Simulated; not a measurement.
Consider TiW (interface cell).

The calculation's input:

```
crystal:
  lattice:
    - [3.2517897422, 0.0, 0.0]
    - [0.0, 3.2517897422, 0.0]
    - [19.5107384533, -19.5107384533, 19.0792260113]
  atoms:
    - { symbol: Ti, position: [0.3427609171, -0.3427609171, 0.0262065138] }
    - { symbol: Ti, position: [0.3314524804, -0.3314524804, 0.1114245866] }
    - { symbol: Ti, position: [0.3201440436, -0.3201440436, 0.1966426594] }
    - { symbol: Ti, position: [0.3088356068, -0.3088356068, 0.2818607322] }
    - { symbol: Ti, position: [0.29752717, -0.29752717, 0.367078805] }
    - { symbol: Ti, position: [0.2862187333, -0.2862187333, 0.4522968778] }
    - { symbol: W, position: [0.2862187333, -0.2862187333, 0.5356302111] }
    - { symbol: W, position: [0.29752717, -0.29752717, 0.617078805] }
    - { symbol: W, position: [0.3088356068, -0.3088356068, 0.6985273989] }
    - { symbol: W, position: [0.3201440436, -0.3201440436, 0.7799759927] }
    - { symbol: W, position: [0.3314524804, -0.3314524804, 0.8614245866] }
    - { symbol: W, position: [0.3427609171, -0.3427609171, 0.9428731805] }
basis:
  ecutwfc: 500
kpoints:
  mp_grid: { grid: [11, 11, 2] }
hamiltonian:
  xc: r2scan
scf:
  occupations: { method: gaussian, width: 0.1 }
output:
  forces: true
  stress: true
  eigenvalues: true
  populations: true
  write_density: true
  write_potential: true
  elf: true
  volumetric_format: npy
relax:
  adjacent_minimum: "off"
  f_tol: 0.02
  max_steps: 70
  cell: { fix: [a, b, gamma], stress_tol: 0.15 }
```

Launched as:

```sh
dft run input.yaml --threads 4 --pin off --max-ram 10240MiB --backend cpu --events-out ev --progress --plain --runs-dir out
```

The fields are those of the run's last geometry, not of the input's.

Computed pressure about −5 GPa in this cell; computed without spin polarisation.

Computed with DFT r2SCAN, scalar-relativistic, plane waves, PAW.

Question: Predict the valence pseudo-density and electron localisation function between the atoms.

Answer: W–W (2.75 Å): ρ is about 0.41 e/Å³ halfway; the ELF is about 0.40 at the midpoint.
Ti–W (2.77 Å): the density is about 0.3 e/Å³ at the midpoint; the ELF is about 0.30 at the midpoint (no shared electron pair shows on this line).
Ti–Ti (2.80 Å): the density is about 0.19 e/Å³ at the midpoint; the ELF is about 0.15 at the midpoint: no shared electron pair shows on this line.
W–W (2.80 Å): ρ at the midpoint is about 0.38 e/Å³; the ELF is about 0.35 at the midpoint.

Question: Metal or insulator at this level of theory?

Answer: It has no gap at the Fermi level at this level of theory.

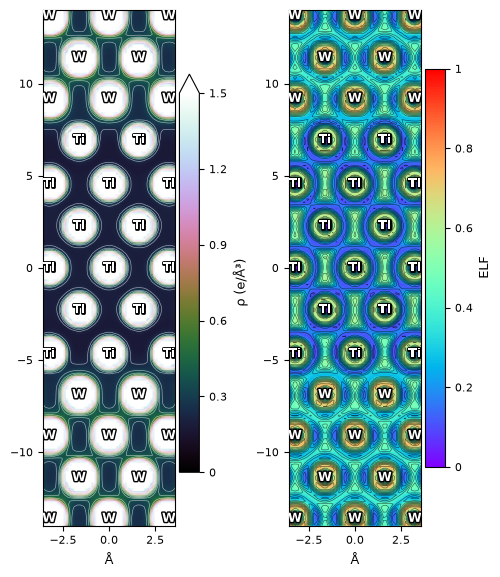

Computed valence pseudo-density and electron localisation function on the (100) plane of the calculation cell, in this order. 

The r2SCAN cell relaxation behind this (12 atoms in its input) took 4.6 min on 4 threads of Arm Neoverse V2, with a peak memory of 2.1 GiB. The host was shared, so the time is rough. The program was a development build.
